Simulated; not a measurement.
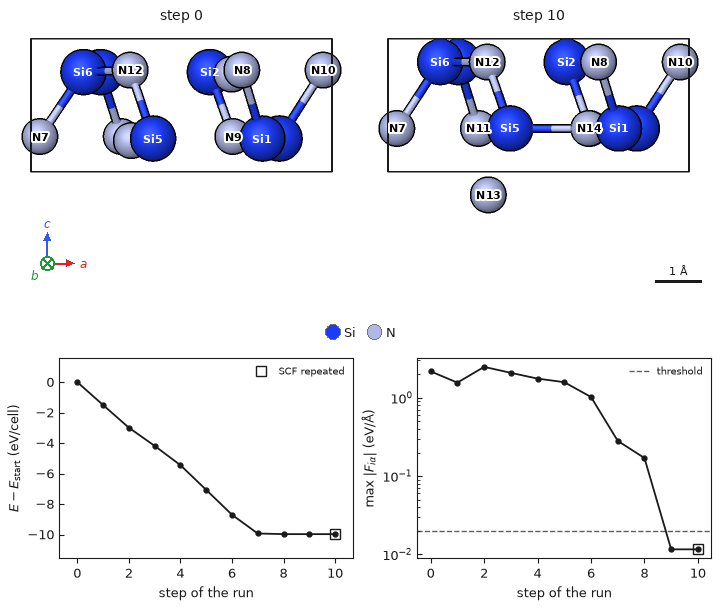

First and last geometry of a relaxation of crystalline Si3N4 (set up in P6_3), with the history of the run. Style: ball-and-stick. Shown: the cell of the calculation, along the b axis.

All numbers below come from DFT, PBE, plane-wave PAW, default files, scalar-relativistic. Set-up: plane-wave cutoff 420 eV; k-point mesh 4 × 4 × 10; occupations fermi dirac; smearing width 0.02 eV; no spin polarisation; atoms relaxed in a fixed cell; force threshold 0.02 eV/Å; at most 60 steps.

Did the run converge, and what did it change?

Answer. It converged. The largest moves, 1.19 Å, are those of N atoms. By element the largest moves are N 1.19 Å, Si 0.22 Å. The cell doesn't change. Near-neighbour distances that change, for instance: N–Si 2.287 → 3.378 Å, N–Si 2.229 → 1.728 Å, N–Si 1.772 → 1.734 Å, N–Si 1.699 → 1.734 Å. New near contacts form: N–Si (2.23 → 1.73 Å). Among the angles between lasting bonds that change: Si–N–Si 125.4° → 123.1°, Si–N–Si 120.9° → 123.1°. The space group (tolerance 0.01 Å) goes from P6_3 (No. 173) to P6_3/m (No. 176). After 9 accepted moves (10 points after the start) the energy has fallen by 9.976 eV per cell of the calculation. The largest force component goes from 2.2 to 0.012 eV/Å. 1 step only repeated the SCF at the same geometry.

Cost: the run behind this (14 atoms in its input) took 51 s of wall time on one thread of AMD EPYC 9R45 (Zen 5). The command was `dft run input.yaml --threads 1 --pin off --max-ram 3072MiB --backend cpu --events-out ev --progress --plain --runs-dir out`. The host was shared with other jobs. The program was a development build.
